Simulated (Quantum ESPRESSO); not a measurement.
## Electronic-structure run of Hf (part 2 of 2)

Hf (2 atoms in the cell); Kohn-Sham DFT of a periodic cell, LDA, PseudoDojo 0.4.1 SR LDA standard, no spin polarisation (Quantum ESPRESSO 7.5); cutoff 789.13 eV, 10×10×5 k-mesh, fermi-dirac of 0.05 eV. The structure derives from an entry of the Crystallography Open Database.

Geometry of the input (Å; fractional positions):
```
3.1967  0.0000  0.0000
-1.5983  2.7684  0.0000
0.0000  0.0000  5.0578
Hf 0.6667  0.3333  0.7500
Hf 0.3333  0.6667  0.2500
```

**Log, continued**
```
   -47.6058 -47.5873 -16.4901 -16.3188 -16.1063 -16.0265 -16.0179 -15.9754
     9.2342  10.4365  13.4234  14.0703  14.6726  15.1860  15.8817  16.2618
    18.2773  18.4665  19.3453

          k = 0.0000 0.3464 0.0000 (  2241 PWs)   bands (ev):

   -47.6085 -47.5623 -16.5644 -16.3956 -16.2640 -16.1373 -15.9995 -15.9460
     9.2169  12.0038  12.8348  13.6115  14.9953  15.4641  15.5056  17.7971
    17.8832  18.4085  20.4377

          k = 0.0000 0.3464 0.1264 (  2250 PWs)   bands (ev):

   -47.6041 -47.5667 -16.5797 -16.3542 -16.2890 -16.1194 -16.0008 -15.9646
     9.4342  11.8633  12.7088  13.7118  14.7257  15.5298  15.6606  17.7417
    18.0458  18.2770  20.1747

          k = 0.0000 0.3464 0.2528 (  2253 PWs)   bands (ev):

   -47.5925 -47.5783 -16.5526 -16.4594 -16.1631 -16.0721 -16.0490 -16.0130
    10.0650  11.0045  13.1264  13.6989  14.5946  15.0681  16.2171  17.0200
    18.7276  18.7354  19.4976

          k = 0.0000 0.4619 0.0000 (  2232 PWs)   bands (ev):

   -47.5921 -47.5606 -16.5386 -16.4549 -16.3960 -16.1795 -16.0721 -15.9700
    10.3535  11.7448  12.2431  13.5292  15.1084  15.2162  15.5835  19.3148
    19.3332  19.7019  20.5961

          k = 0.0000 0.4619 0.1264 (  2250 PWs)   bands (ev):

   -47.5891 -47.5636 -16.6156 -16.4712 -16.3187 -16.1599 -16.0527 -15.9904
    10.3485  11.6518  12.5203  13.3841  15.2038  15.3960  15.5474  18.9263
    19.2670  19.4452  20.3803

          k = 0.0000 0.4619 0.2528 (  2247 PWs)   bands (ev):

   -47.5812 -47.5715 -16.6415 -16.5808 -16.1636 -16.1082 -16.0666 -16.0435
    10.5619  11.1205  13.0270  13.4823  15.0684  15.3535  16.2284  17.5005
    19.4309  19.7010  20.0496

          k = 0.0000-0.5774 0.0000 (  2256 PWs)   bands (ev):

   -47.5847 -47.5611 -16.5929 -16.4451 -16.3982 -16.1954 -16.1146 -15.9793
    10.9029  11.5085  12.0359  13.5188  14.9842  15.1161  15.9036  20.0710
    20.5830  20.6419  21.1878

          k = 0.0000-0.5774 0.1264 (  2258 PWs)   bands (ev):

   -47.5824 -47.5634 -16.6509 -16.5160 -16.2967 -16.1752 -16.0823 -16.0004
    10.6645  11.5015  12.6760  13.0481  15.2933  15.5814  15.5840  19.3552
    20.1859  20.5419  20.9014

          k = 0.0000-0.5774 0.2528 (  2248 PWs)   bands (ev):

   -47.5765 -47.5693 -16.6815 -16.6272 -16.1544 -16.1219 -16.0751 -16.0551
    10.6674  11.1099  13.0410  13.3537  15.2845  15.7368  16.1962  17.6147
    20.2889  20.3712  20.4308

          k = 0.1000 0.1732 0.0000 (  2255 PWs)   bands (ev):

   -47.6305 -47.5680 -16.6926 -16.1592 -16.1057 -16.0165 -15.9280 -15.9205
     7.7753  11.3714  13.9757  14.1266  15.4216  15.8508  16.2615  16.3764
    16.5036  17.0907  19.9528

          k = 0.1000 0.1732 0.1264 (  2259 PWs)   bands (ev):

   -47.6246 -47.5740 -16.6353 -16.1358 -16.1314 -16.0503 -15.9410 -15.9355
     8.1056  11.1710  13.5321  14.2197  15.2712  15.6217  15.7928  16.4968
    17.1005  17.4584  19.8809

          k = 0.1000 0.1732 0.2528 (  2258 PWs)   bands (ev):

   -47.6090 -47.5897 -16.4824 -16.2868 -16.0760 -16.0348 -15.9869 -15.9731
     9.0193  10.2487  13.5523  14.2087  14.7229  15.2176  15.7719  16.0571
    18.1762  18.5471  19.2810

          k = 0.1000 0.2887 0.0000 (  2244 PWs)   bands (ev):

   -47.6148 -47.5636 -16.6032 -16.3065 -16.2341 -16.0975 -15.9764 -15.9582
     8.8038  12.1147  13.1647  13.4932  14.9596  15.2537  15.9838  17.1461
    17.3932  18.2091  20.1931

          k = 0.1000 0.2887 0.1264 (  2255 PWs)   bands (ev):

   -47.6100 -47.5685 -16.5849 -16.2929 -16.2397 -16.1105 -15.9846 -15.9658
     9.0719  11.9386  12.8841  13.6162  14.8629  15.3847  15.7545  17.0922
    17.7320  18.2071  19.9941

          k = 0.1000 0.2887 0.2528 (  2253 PWs)   bands (ev):

   -47.5972 -47.5813 -16.5168 -16.4007 -16.1447 -16.0923 -16.0247 -16.0033
     9.8317  10.9303  13.2276  13.7696  14.4850  14.9424  16.1086  16.6811
    18.3833  18.8206  19.3395

          k = 0.1000 0.4041 0.0000 (  2245 PWs)   bands (ev):

   -47.5975 -47.5608 -16.4932 -16.4657 -16.3499 -16.1743 -16.0452 -15.9925
    10.0241  12.1386  12.4860  13.3996  14.9160  15.2019  15.5018  18.1410
    18.7837  19.5973  20.3625

          k = 0.1000 0.4041 0.1264 (  2258 PWs)   bands (ev):

   -47.5940 -47.5643 -16.5756 -16.4281 -16.3098 -16.1681 -16.0397 -15.9981
    10.1482  11.9939  12.5462  13.5233  14.6965  15.3258  15.5024  17.9649
    19.0303  19.1074  20.3039

          k = 0.1000 0.4041 0.2528 (  2245 PWs)   bands (ev):

   -47.5848 -47.5735 -16.5910 -16.5259 -16.1844 -16.1269 -16.0686 -16.0199
    10.5656  11.2761  13.0956  13.6430  14.5496  14.8444  16.1697  17.1853
    19.0230  19.4263  20.0627

          k = 0.1000 0.5196 0.0000 (  2267 PWs)   bands (ev):

   -47.5847 -47.5611 -16.5639 -16.4206 -16.3993 -16.2192 -16.1135 -16.0135
    10.9642  11.8135  12.1106  13.3885  14.8398  15.1269  15.8526  19.4355
    19.8312  20.4354  20.9441

          k = 0.1000 0.5196 0.1264 (  2250 PWs)   bands (ev):

   -47.5825 -47.5633 -16.6225 -16.4943 -16.3078 -16.1889 -16.0916 -16.0210
    10.8024  11.7756  12.6009  13.1597  14.8602  15.2733  15.8556  18.9689
    19.5502  20.1296  20.9403

          k = 0.1000 0.5196 0.2528 (  2249 PWs)   bands (ev):

   -47.5766 -47.5692 -16.6543 -16.6026 -16.2065 -16.1334 -16.0922 -16.0307
    10.8577  11.3259  13.0896  13.5324  14.6616  15.1663  16.4158  17.5011
    19.5284  20.2286  20.6495

          k = 0.2000 0.3464 0.0000 (  2265 PWs)   bands (ev):

   -47.5995 -47.5609 -16.5069 -16.3876 -16.3711 -16.1554 -16.0359 -16.0310
     9.9309  12.6330  12.7402  12.9477  14.7351  14.9668  15.6621  17.6628
    18.6218  19.5881  20.1624

          k = 0.2000 0.3464 0.1264 (  2253 PWs)   bands (ev):

   -47.5958 -47.5646 -16.5513 -16.4140 -16.2779 -16.1912 -16.0477 -16.0046
    10.1108  12.2629  12.9155  13.0804  14.6726  15.1809  15.2783  17.5709
    19.0153  19.0226  20.2460

          k = 0.2000 0.3464 0.2528 (  2254 PWs)   bands (ev):

   -47.5862 -47.5743 -16.5580 -16.4948 -16.1850 -16.1706 -16.0649 -16.0116
    10.6404  11.4439  13.3241  13.4181  14.3764  14.5702  15.9102  16.9493
    19.0020  19.4353  20.1146

          k = 0.2000 0.4619 0.0000 (  2247 PWs)   bands (ev):

   -47.5848 -47.5610 -16.4944 -16.4011 -16.3984 -16.2427 -16.1117 -16.0889
    11.1092  12.2496  12.4752  13.0551  14.5569  15.1878  15.6102  18.4830
    19.4027  20.1308  20.8578

          k = 0.2000 0.4619 0.1264 (  2253 PWs)   bands (ev):

   -47.5825 -47.5633 -16.5541 -16.4791 -16.3048 -16.2331 -16.1151 -16.0471
    11.1182  12.1512  12.6385  13.2752  14.5603  14.7428  15.6899  18.2986
    19.1348  20.0629  21.0696

          k = 0.2000 0.4619 0.2528 (  2249 PWs)   bands (ev):

   -47.5766 -47.5692 -16.5964 -16.5590 -16.2686 -16.2082 -16.0750 -16.0197
    11.2949  11.7233  13.1575  13.7533  14.0742  14.3890  16.0766  17.0935
    19.2859  20.4272  20.9524

          k = 0.2000 0.5774 0.0000 (  2268 PWs)   bands (ev):

   -47.5774 -47.5628 -16.5345 -16.3899 -16.3387 -16.2967 -16.1625 -16.1094
    11.6860  12.1097  12.3073  13.0740  14.6166  14.8882  16.0794  19.2650
    19.7553  20.1156  20.5947

          k = 0.2000 0.5774 0.1264 (  2252 PWs)   bands (ev):

   -47.5760 -47.5642 -16.5766 -16.4708 -16.3557 -16.1868 -16.1670 -16.0701
    11.4362  12.3487  12.7051  12.8718  14.4672  14.7960  16.1192  18.8134
    19.2922  20.2275  21.0246

          k = 0.2000 0.5774 0.2528 (  2249 PWs)   bands (ev):

   -47.5724 -47.5678 -16.6149 -16.5766 -16.3045 -16.2280 -16.0687 -16.0263
    11.4581  11.8854  13.2047  13.6396  13.9276  14.4547  16.4574  17.3117
    19.4661  19.8894  21.5325

          k = 0.3000 0.5196 0.0000 (  2233 PWs)   bands (ev):

   -47.5736 -47.5645 -16.4930 -16.3807 -16.3190 -16.3035 -16.1933 -16.1825
    12.0952  12.1373  12.7161  12.7926  14.5063  14.7836  16.1441  19.0609
    19.4028  19.9702  20.2950

          k = 0.3000 0.5196 0.1264 (  2253 PWs)   bands (ev):

   -47.5727 -47.5654 -16.4945 -16.4905 -16.3932 -16.2264 -16.1604 -16.1016
    12.0910  12.1811  12.8418  12.8821  14.3921  14.4590  16.1258  18.6719
    19.1901  20.0258  20.3459

          k = 0.3000 0.5196 0.2528 (  2255 PWs)   bands (ev):

   -47.5704 -47.5676 -16.5662 -16.5541 -16.3662 -16.2871 -16.0544 -16.0302
    12.1138  12.1861  13.0246  13.1657  13.9942  14.2384  16.3145  17.1735
    19.2970  19.6369  21.7299

     the Fermi energy is    14.2394 ev

!    total energy              =    -225.78153886 Ry
     estimated scf accuracy    <          4.0E-10 Ry
     smearing contrib. (-TS)   =      -0.00078886 Ry
     internal energy E=F+TS    =    -225.78075000 Ry

     The total energy is F=E-TS. E is the sum of the following terms:
     one-electron contribution =     -41.53973912 Ry
     hartree contribution      =      28.40748729 Ry
     xc contribution           =     -56.47913173 Ry
     ewald contribution        =    -156.16936644 Ry

     convergence has been achieved in   7 iterations

     Forces acting on atoms (cartesian axes, Ry/au):

     atom    1 type  1   force =    -0.00000000   -0.00000000    0.00000000
     atom    2 type  1   force =     0.00000000    0.00000000    0.00000000

     Total force =     0.000000     Total SCF correction =     0.000000

     Computing stress (Cartesian axis) and pressure

          total   stress  (Ry/bohr**3)                   (kbar)     P=      -88.68
  -0.00058929  -0.00000000   0.00000000          -86.69       -0.00        0.00
  -0.00000000  -0.00058929   0.00000000           -0.00      -86.69        0.00
   0.00000000   0.00000000  -0.00062988            0.00        0.00      -92.66

=------------------------------------------------------------------------------=
   JOB DONE.
=------------------------------------------------------------------------------=
```

**File pp_density.out**
```
This program is part of the open-source Quantum ESPRESSO suite
     for quantum simulation of materials; please cite
         "P. Giannozzi et al., J. Phys.:Condens. Matter 21 395502 (2009);
         "P. Giannozzi et al., J. Phys.:Condens. Matter 29 465901 (2017);
         "P. Giannozzi et al., J. Chem. Phys. 152 154105 (2020);
          URL
     in publications or presentations arising from this work. More details at

     ./tmp/pwscf.save/

     IMPORTANT: XC functional enforced from input :
     Exchange-correlation= PW
                           (   1   4   0   0   0   0   0)
     Any further DFT definition will be discarded
     Please, verify this is what you really want

     G-vector sticks info
     --------------------
     sticks:   dense  smooth     PW     G-vecs:    dense   smooth      PW
     Sum         583     583    163                18101    18101    2911

     Using Slab Decomposition

     Calling punch_plot, plot_num =   0
     Writing data to file  density.dat
     Reading data from file  density.dat

     Writing data to be plotted to file density.cube
     Plot Type: 3D                     Output format: Gaussian cube

=------------------------------------------------------------------------------=
   JOB DONE.
=------------------------------------------------------------------------------=
```

**File pp_potential.out**
```
This program is part of the open-source Quantum ESPRESSO suite
     for quantum simulation of materials; please cite
         "P. Giannozzi et al., J. Phys.:Condens. Matter 21 395502 (2009);
         "P. Giannozzi et al., J. Phys.:Condens. Matter 29 465901 (2017);
         "P. Giannozzi et al., J. Chem. Phys. 152 154105 (2020);
          URL
     in publications or presentations arising from this work. More details at

     ./tmp/pwscf.save/

     IMPORTANT: XC functional enforced from input :
     Exchange-correlation= PW
                           (   1   4   0   0   0   0   0)
     Any further DFT definition will be discarded
     Please, verify this is what you really want

     G-vector sticks info
     --------------------
     sticks:   dense  smooth     PW     G-vecs:    dense   smooth      PW
     Sum         583     583    163                18101    18101    2911

     Using Slab Decomposition

     Calling punch_plot, plot_num =  11
     Writing data to file  potential.dat
     Reading data from file  potential.dat

     Writing data to be plotted to file potential.cube
     Plot Type: 3D                     Output format: Gaussian cube

=------------------------------------------------------------------------------=
   JOB DONE.
=------------------------------------------------------------------------------=
```

**File pp_elf.out**
```
This program is part of the open-source Quantum ESPRESSO suite
     for quantum simulation of materials; please cite
         "P. Giannozzi et al., J. Phys.:Condens. Matter 21 395502 (2009);
         "P. Giannozzi et al., J. Phys.:Condens. Matter 29 465901 (2017);
         "P. Giannozzi et al., J. Chem. Phys. 152 154105 (2020);
          URL
     in publications or presentations arising from this work. More details at

     ./tmp/pwscf.save/

     IMPORTANT: XC functional enforced from input :
     Exchange-correlation= PW
                           (   1   4   0   0   0   0   0)
     Any further DFT definition will be discarded
     Please, verify this is what you really want

     G-vector sticks info
     --------------------
     sticks:   dense  smooth     PW     G-vecs:    dense   smooth      PW
     Sum         583     583    163                18101    18101    2911

     Using Slab Decomposition

     Calling punch_plot, plot_num =   8
     Message from routine do_elf_kin:
     elf/kin + US not fully implemented
     Writing data to file  elf.dat
     Reading data from file  elf.dat

     Writing data to be plotted to file elf.cube
     Plot Type: 3D                     Output format: Gaussian cube

=------------------------------------------------------------------------------=
   JOB DONE.
=------------------------------------------------------------------------------=
```

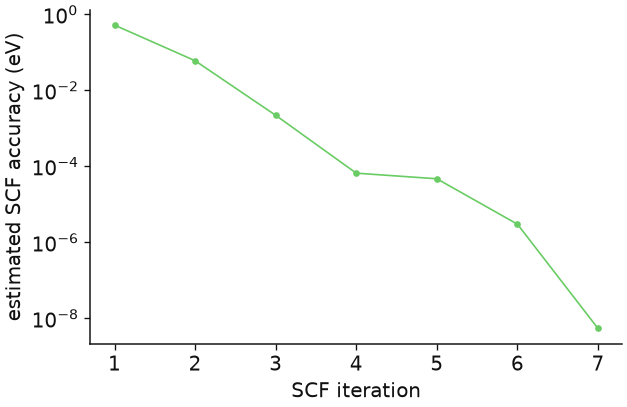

**Figure 1.** Convergence of the self-consistent field: estimated SCF accuracy against the iteration. The field takes 7 iterations in all.

Time and hardware: the LDA band structure behind this (2 atoms in its input) took 41 s (wall time) on one thread of Arm Neoverse V2. The host was shared with other jobs, which can slow a run.
